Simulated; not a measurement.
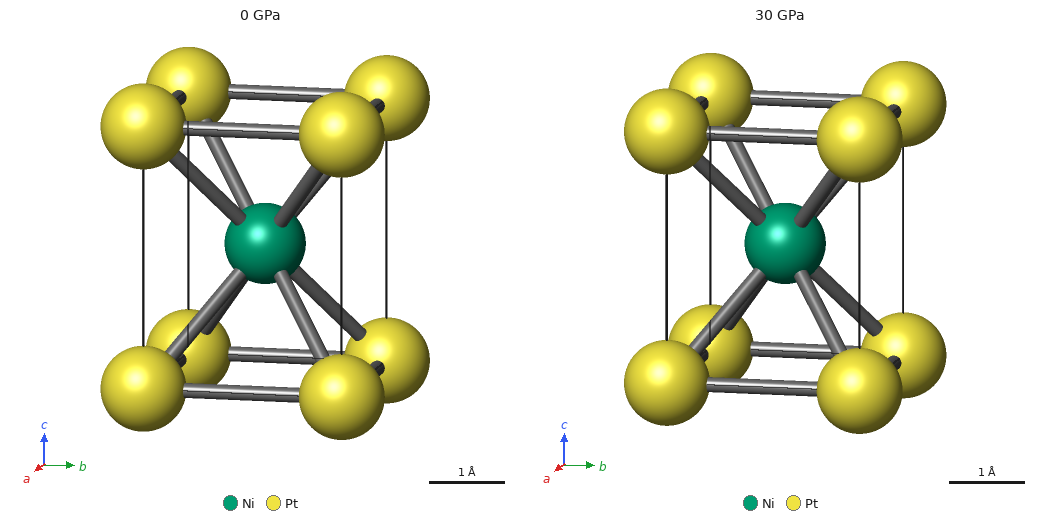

NiPt, CuAu (L1₀) type, space group P4/mmm (No. 123), relaxed (cell and atoms) under a series of hydrostatic pressures; the conventional cell is drawn at the lowest and the highest, to one scale (sticks follow a distance rule). The start was a structure listed in the Materials Project. It needn't be the stable form of this composition.

Alike in all runs: unnamed code; functional r2SCAN; potentials built-in PAW; cutoff 500 eV; k mesh 10 × 10 × 8 on the run's cell of 2 atoms; occupations fermi-dirac, width 0.05 eV; collinear spin, ferromagnetic start; no spin-orbit coupling.

| pressure (GPa) | volume (Å³/atom) | a (Å) | c (Å) | moment (μB/atom) |
| --- | --- | --- | --- | --- |
| 0.0 | 13.124 | 2.714 | 3.563 | 0.68 |
| 2.0 | ? | ? | ? | ? |
| 5.0 | 12.860 | 2.698 | 3.532 | 0.67 |
| 10.0 | 12.620 | 2.684 | 3.504 | 0.65 |
| 20.0 | 12.211 | 2.659 | 3.455 | 0.62 |
| 30.0 | 11.871 | 2.637 | 3.414 | 0.60 |

### Fit a third-order Birch-Murnaghan equation to the rows given and use it to fill in the volume that is left out.

The fit gives V0 = 13.13 Å³/atom, B0 = 229 GPa and B0′ = 5.3, which puts the volume at 2.0 GPa at 13.02 Å³/atom. The run gave volume 13.017 Å³/atom; a 2.708 Å; c 3.551 Å; moment 0.68 μB/atom.

### Which axis yields most up to 30 GPa?

The c axis: a −2.9 %, c −4.2 %, against −9.6 % in volume.

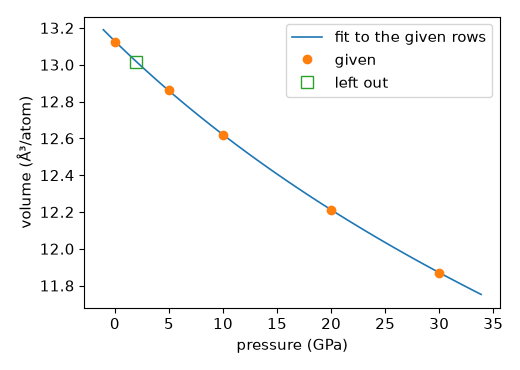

Volume against pressure, with the fit. The structure was kept in its own symmetry, so a change to another phase within this range wouldn't be seen.

Caveat: the magnetic or orbital state may not be the lowest; the plane-wave basis is chosen anew once the cell has moved, so the energies of steps on either side of that aren't comparable; the PAW data sets were made with another functional, which shifts forces and pressure a little; spin-orbit coupling is left out, which matters for Pt, if less for volumes and forces than for levels.

Time and hardware: 6 timed runs behind this (r2SCAN cell relaxation; inputs of 2 atoms) needed 32 to 54 s of wall time each (median 46 s), on 2 threads of Intel Xeon 6975P-C (Granite Rapids). Launch command: `dft run input.yaml --threads 2 --pin off --max-ram 5632MiB --backend cpu --events-out ev --progress --plain --runs-dir out`. The hosts were shared, so the times are rough. The program was a development build.
